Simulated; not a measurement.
**Single-point calculation, with input and output: WO$_{3}$**

The run: single-point calculation of WO$_{3}$ (8 atoms in the cell). Method and program: DFT LDA, scalar-relativistic, plane waves, PAW, PAW set soft_1, no spin polarisation.

The structure derives from an entry of the Crystallography Open Database. Figures and captions count atoms from 1; the log counts them from 0 in places.

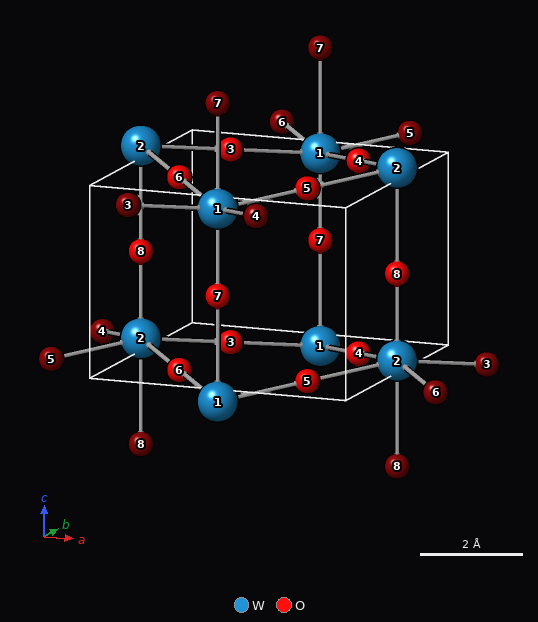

*The input geometry (ball-and-stick view of the cell of the calculation, seen slightly off an axis; neighbours outside the cell are drawn fainter; atoms are numbered from 1 in the order of the input). An atom can appear more than once, as a periodic image.*

Near neighbours in the periodic cell (some may lie outside the picture): W has 6 O at 1.75 to 2.13 Å; O has 2 W at 1.75 to 2.13 Å.

Input:
```yaml
crystal:
  lattice:
    - [5.4267859548, 0.0, 0.0]
    - [0.0, 5.4267859548, 0.0]
    - [0.0, 0.0, 3.8825138478]
  atoms:
    - { symbol: W, position: [0.5, 0.0, 0.93706133] }
    - { symbol: W, position: [0.0, 0.5, 0.06293867] }
    - { symbol: O, position: [0.25, 0.75, 0.0] }
    - { symbol: O, position: [0.75, 0.75, 0.0] }
    - { symbol: O, position: [0.75, 0.25, 0.0] }
    - { symbol: O, position: [0.25, 0.25, 0.0] }
    - { symbol: O, position: [0.5, 0.0, 0.4854065938] }
    - { symbol: O, position: [0.0, 0.5, 0.5145934062] }
basis:
  ecutwfc: 520.0
kpoints:
  mp_grid: { grid: [6, 6, 10] }
hamiltonian:
  xc: lda
  pseudopotentials: { kind: paw, paw: { folder: soft_1 } }
scf:
  occupations: { method: gaussian, width: 0.05 }
output:
  forces: true
  stress: true
  eigenvalues: true
  write_density: true
  write_potential: true
  elf: true
  volumetric_format: npy
```

Launched with:
```bash
dft run input.yaml --threads 2 --pin off --max-ram 4096MiB --backend cpu --events-out ev --progress --plain --runs-dir out
```

What the program printed:
```
Warning: [file] the record states the generating functional pbe (its physics header spells it `PBE`), which answers neither for hamiltonian.xc's functional nor for the lda family's — results may be inconsistent (PPs are generated against a specific XC)
Warning: [file] the record states the generating functional pbe (its physics header spells it `PBE`), which answers neither for hamiltonian.xc's functional nor for the lda family's — results may be inconsistent (PPs are generated against a specific XC)
Engine: dft, aarch64-unknown-linux-gnu
Pseudopotentials: kind: paw
Pseudopotential: W, paw, valence charge 14, recommended cutoff 420 eV (normal), [file]
Pseudopotential: O, paw, valence charge 6, recommended cutoff 420 eV (normal), [file]
Functional definition: SPW92
  exchange = slater_x
  correlation = pw_c
Crystal: 8 atoms, lattice volume = 114.340 Å³
Basis set: ecut = 520 eV, 3059 PW (Γ)
Bands: 40, of which v1, the nominal top of the filled ones, is band 32 counted from 1 (31 counted from 0)
Symmetry: 16 space group operations
Space group: P4/nmm (ITA 129), of the structure as read, at distance tolerance 4.9e-5 Å
k-points: 60 of 360
Non-local potential: W, projectors of the file, l = 0: 3, l = 1: 2, l = 2: 2, l = 3: 1
Non-local potential: O, projectors of the file, l = 0: 2, l = 1: 2, l = 2: 1
PAW form: soft (Blöchl's): semilocal exchange-correlation on the pseudo side does not see the compensation charge
PAW frozen core: W, regenerated for the run's functional, and the local potential with it (the file was generated under x = pbe(κ = 0.804, μ = 0.2195149727645171), c = pbe(β = 0.06672455060314922))
PAW frozen core: O, regenerated for the run's functional, and the local potential with it (the file was generated under x = pbe(κ = 0.804, μ = 0.2195149727645171), c = pbe(β = 0.06672455060314922))
PAW one-centre angular grid: W, 590 points (default); XC on 64 Gauss nodes
PAW one-centre angular grid: O, 110 points (default); XC on 64 Gauss nodes
Initial density: superposition of atomic densities (chi_scale 0.1, normalization cell, long waves kept (reshape's long-wave potential 0.00 eV rms))
Initial wavefunctions: pseudopotential atomic-orbital guess
Functional: x = slater, c = lda
SCF iter   1: F=—  HF=-23598.158502 eV  |F-HF|=—  |Δ(HF+E_count)|=         —  Δρ=1.13e-1  dr2=1.47e1  ethr=3.10e-3  ⟨swp⟩=5.9  Hψ=8686  notcnv=0  defer=2
preconditioner: auto → Resta (q_TF=auto, 2.477 Å⁻¹)  ε∞=4.9  [insulator: Δε(μ)=2.395 eV  Ē_g=12.141 eV  σ=0.050 eV  W_gap=1.00  n_scr=30 (ndim 8)  ℏωp=24.1 eV  f_vac=0.123  D(μ)=0.00/eV (n_scr^D=0)  ε∞_Penn≈4.9]
SCF iter   2: F=—  HF=-23595.372058 eV  |F-HF|=—  |Δ(HF+E_count)|=    2.79e0  Δρ=5.59e-2  dr2=2.16e0  ethr=3.10e-3  ⟨swp⟩=3.0  Hψ=5068  notcnv=0  defer=106
SCF iter   3: F=—  HF=-23594.987590 eV  |F-HF|=—  |Δ(HF+E_count)|=   3.84e-1  Δρ=2.17e-2  dr2=3.48e-1  ethr=3.10e-3  ⟨swp⟩=2.5  Hψ=4228  notcnv=0  defer=111
SCF iter   4: F=—  HF=-23594.911668 eV  |F-HF|=—  |Δ(HF+E_count)|=   7.59e-2  Δρ=5.58e-3  dr2=4.66e-2  ethr=5.43e-4  ⟨swp⟩=2.4  Hψ=4039  notcnv=0  defer=108
SCF iter   5: F=—  HF=-23594.905263 eV  |F-HF|=—  |Δ(HF+E_count)|=   6.41e-3  Δρ=2.45e-3  dr2=1.05e-2  ethr=7.29e-5  ⟨swp⟩=2.0  Hψ=3679  notcnv=0  defer=108
SCF iter   6: F=—  HF=-23594.905814 eV  |F-HF|=—  |Δ(HF+E_count)|=   5.51e-4  Δρ=2.42e-3  dr2=5.99e-3  ethr=1.64e-5  ⟨swp⟩=2.0  Hψ=3797  notcnv=0  defer=108
SCF iter   7: F=—  HF=-23594.905510 eV  |F-HF|=—  |Δ(HF+E_count)|=   3.04e-4  Δρ=6.86e-4  dr2=6.64e-4  ethr=9.35e-6  ⟨swp⟩=2.1  Hψ=3496  notcnv=0  defer=108
SCF iter   8: F=—  HF=-23594.905487 eV  |F-HF|=—  |Δ(HF+E_count)|=   2.32e-5  Δρ=6.11e-5  dr2=4.23e-6  ethr=1.04e-6  ⟨swp⟩=2.0  Hψ=3210  notcnv=0  defer=108
SCF iter   9: F=—  HF=-23594.905500 eV  |F-HF|=—  |Δ(HF+E_count)|=   1.38e-5  Δρ=2.91e-5  dr2=1.06e-6  ethr=6.60e-9  ⟨swp⟩=2.1  Hψ=3955  notcnv=0  defer=108
SCF iter  10: F=-23594.905501 eV  HF=-23594.905501 eV  |F-HF|=8.00e-9  |Δ(HF+E_count)|=   1.80e-7  Δρ=1.89e-6  dr2=3.14e-9  ethr=1.56e-10  ⟨swp⟩=12.8  Hψ=17041  notcnv=0
SCF 1 converged in 10 iterations: F = -23594.905501 eV  dr2 = 3.14e-9
  greatest PAW one-centre occupation: 0.999 electrons in one spin orbital (limit 2), on the W atom at site 1 (counted from 0), in its partial waves of l = 0
```

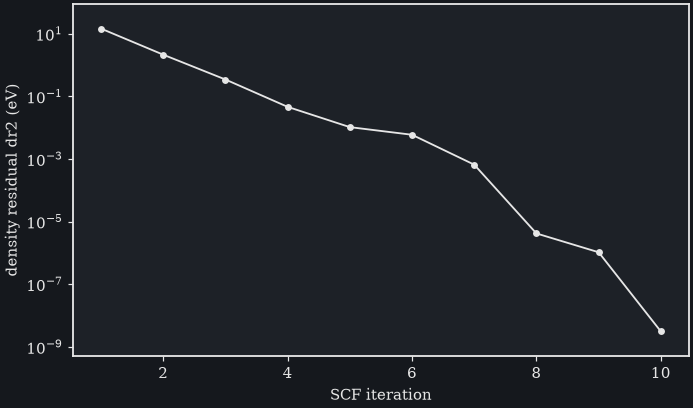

*Convergence of the self-consistent field: density residual dr2 against the SCF iteration.*

The residual falls at every step.

```
SCF converged after 10 iterations
Free energy (F): -23594.905501 eV
Harris-Foulkes:  -23594.905501 eV  (|F-HF|=8.00e-9)
Internal energy: -23594.905501 eV  (E = F + TS)
E sigma→0 (E₀):  -23594.905501 eV
Fermi energy:    5.563826 eV
--- Per-component energies (eV) ---
  E_band       = -750.583789
  E_kinetic    = 1821.129003
  E_local      = -5382.350229  (includes V_loc(G=0)·N_el)
  E_nonlocal   = 288.463413
  E_hartree    = 2055.146815
  E_xc         = -941.570945
  E_vxc        = -989.659064  (∫ρ·V_xc dr)
  E_paw        = -17557.423069  (= ΣΔE_a)
  E_vpaw       = -598.462081  (= ΣTr[D̂ρ^β])
  E_aug_tail   = 0.001433  (compensation charges beyond the density's cutoff)
  E_ewald      = -3879.449949
  E_core_change = 1.148028  (= ΣΔE_core)
  E_smearing   = -0.000000  (= −TS)
  E_closure    = -0.000000  (closes the sum)
  Σ components = -23594.905501   (vs F -23594.905501, Δ=0.00e0)
--- Forces (eV/Å), atoms counted from 1 ---
  atom   1  W      0.00000000     0.00000000     0.66469485
  atom   2  W      0.00000000     0.00000000    -0.66469485
  atom   3  O      0.00000000     0.00000000    -0.00000000
  atom   4  O      0.00000000     0.00000000    -0.00000000
  atom   5  O      0.00000000     0.00000000     0.00000000
  atom   6  O      0.00000000     0.00000000     0.00000000
  atom   7  O      0.00000000     0.00000000     0.13117459
  atom   8  O      0.00000000     0.00000000    -0.13117459
  max |Σ_I F_I| component: 2.22e-16 eV/Å
--- Stress (GPa, compression-positive) ---
      -16.006409       0.000000       0.000000
        0.000000     -16.006409       0.000000
        0.000000       0.000000      -2.831429
  P = ⅓ Tr σ = -11.6147 GPa (-116.147 kbar)
--- Band table (eV; the first three rows and the last of 60) ---
  k-point 0: bands = ["-69.5366", "-69.5361", "-33.8459", "-33.8418", "-33.7235", "-33.7235", "-33.6730", "-33.6730", "-12.8472", "-12.4165", "-11.9865", "-11.7974", "-10.7740", "-10.7740", "-1.5318", "-1.3728", "0.0013", "1.4920", "1.4920", "2.0821", "2.2799", "2.2799", "2.5165", "2.5165", "2.6599", "3.6693", "3.6693", "3.9412", "4.2293", "4.2398", "4.2398", "5.3284", "5.7856", "6.5043", "6.5043", "9.7223", "9.7223", "10.1389", "10.2699", "10.2919"]
  k-point 1: bands = ["-69.5366", "-69.5361", "-33.8510", "-33.8468", "-33.7231", "-33.7231", "-33.6727", "-33.6727", "-12.7779", "-12.3137", "-11.9516", "-11.7955", "-10.7715", "-10.7715", "-1.5312", "-1.3729", "0.0108", "1.1649", "1.1649", "1.6672", "2.1796", "2.2086", "2.2086", "2.6727", "2.6727", "3.7522", "3.7522", "3.7630", "4.2020", "4.2398", "4.2398", "5.3294", "5.7883", "6.8087", "6.8087", "9.7739", "9.7739", "10.2697", "10.2921", "10.5566"]
  k-point 2: bands = ["-69.5366", "-69.5361", "-33.8641", "-33.8598", "-33.7223", "-33.7223", "-33.6720", "-33.6720", "-12.6161", "-12.0303", "-11.8254", "-11.7903", "-10.7650", "-10.7650", "-1.5298", "-1.3750", "0.0359", "0.6256", "0.6256", "0.6466", "1.0344", "2.0381", "2.0381", "2.6568", "2.6568", "3.4895", "4.1317", "4.1407", "4.1407", "4.2516", "4.2516", "5.3320", "5.7953", "7.5178", "7.5178", "9.9372", "9.9372", "10.2692", "10.2924", "11.2830"]
  k-point 59: bands = ["-69.5365", "-69.5365", "-33.8959", "-33.8959", "-33.7235", "-33.7235", "-33.6669", "-33.6669", "-12.0537", "-12.0537", "-11.1623", "-11.1623", "-10.7846", "-10.7846", "-1.6814", "-1.6814", "-1.4017", "-1.4017", "-0.2902", "-0.2902", "1.5369", "1.5369", "1.9519", "1.9519", "2.8988", "2.8988", "3.4643", "3.4643", "3.5593", "3.5593", "5.0152", "5.0152", "9.0400", "9.0400", "9.1810", "9.1810", "10.6155", "10.6155", "11.5506", "11.5506"]
```

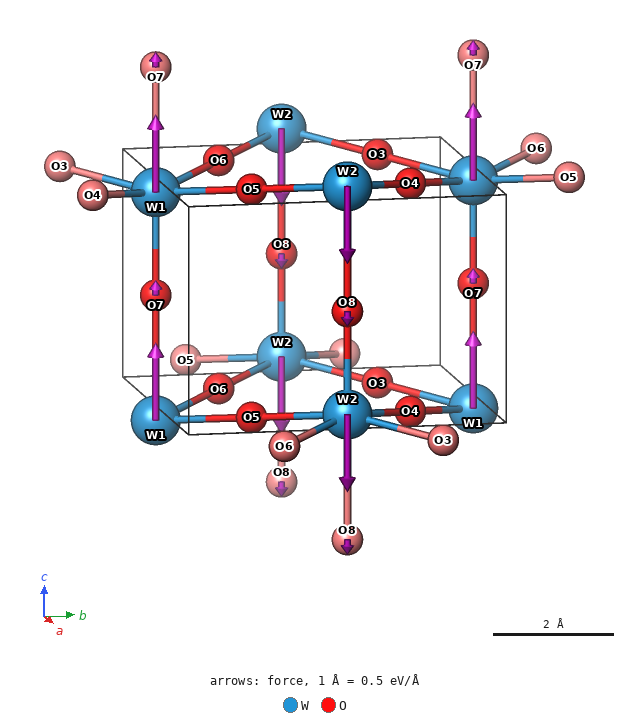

*Forces on the atoms as pink arrows (ball-and-stick view of the cell of the calculation, seen slightly off an axis; neighbours outside the cell are drawn fainter; atoms are numbered from 1 in the order of the input).*

The largest act on W1, W2 (0.66 eV/Å). The geometry is not a stationary point of this energy.

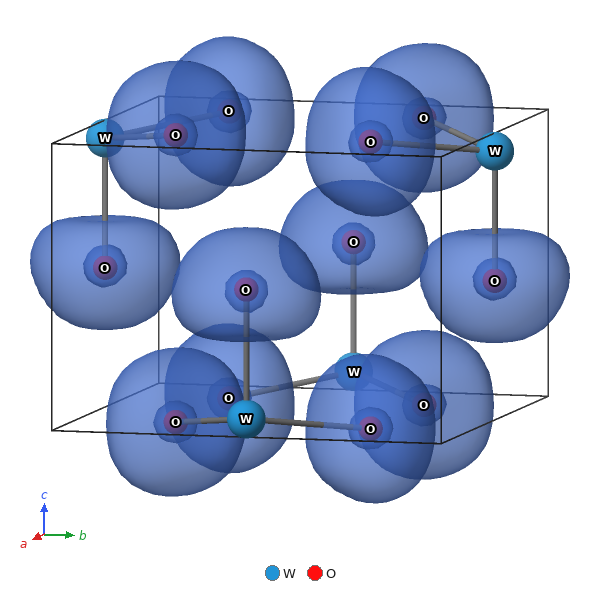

*Isosurface of the electron localisation function at 0.6 (blue), seen slightly off an axis. Only the valence region is drawn (cores and ρ < 0.01 e/Å³ removed). Sticks mark near contacts. The outline is the cell set on symmetry axes.*

Values along the shortest contacts: W–O (1.75 Å): the ELF peaks at about 0.75 in the valence shell of O, 0.5 Å from its nucleus, and drops to about 0.30 between the two atoms. W–O (1.93 Å): the ELF peaks at about 0.80 in the valence shell of O, 0.6 Å from its nucleus, and drops to about 0.25 between the two atoms. The fields are those of the smooth PAW valence density.

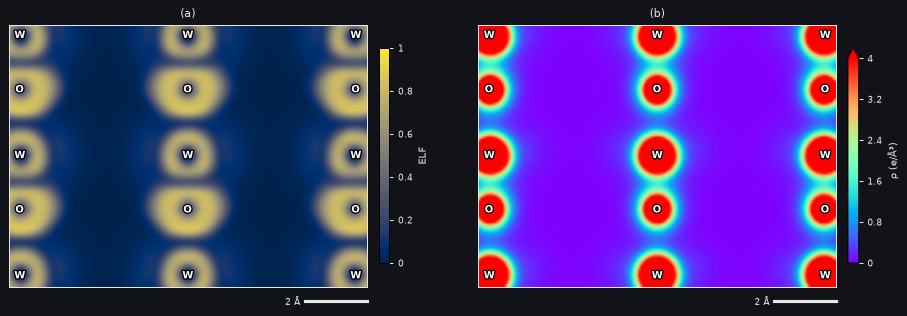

*(a) electron localisation function; (b) valence charge density (pseudo) on the (100) plane of the conventional cell.*

The section cuts through W and O sites. W–O (1.75 Å): the density is about 1.6 e/Å³ at the midpoint; the ELF peaks at about 0.75 in the valence shell of O, 0.5 Å from its nucleus, and drops to about 0.30 between the two atoms. Away from the nuclei the density in this plane falls to 0.002 e/Å³ at its lowest. The strong features right at W lie inside the PAW spheres (semicore, d or f shells) and say nothing about bonding.

Summary:

```json
{"quantity": "outcome", "value": "converged"}
{"quantity": "space group (tolerance 0.01 Å)", "value": "P4/nmm (129)"}
{"quantity": "electrons treated", "value": "64"}
{"quantity": "free energy", "value": "−23594.9055 eV"}
{"quantity": "Fermi energy", "value": "5.564 eV"}
{"quantity": "gap on the k-point mesh", "value": "0.45 eV"}
{"quantity": "pressure", "value": "−11.61 GPa"}
{"quantity": "largest force (length of the vector)", "value": "0.665 eV/Å"}
{"quantity": "hardware", "value": "2 threads of Arm Neoverse N1, 98 GiB of memory available, shared host"}
{"quantity": "wall time", "value": "35 s (CPU time 69 s)"}
{"quantity": "peak memory", "value": "0.54 GiB"}
```

Remarks:

Warnings of the run: the PAW datasets were made with another functional. Spin–orbit coupling is left out, which matters for W.
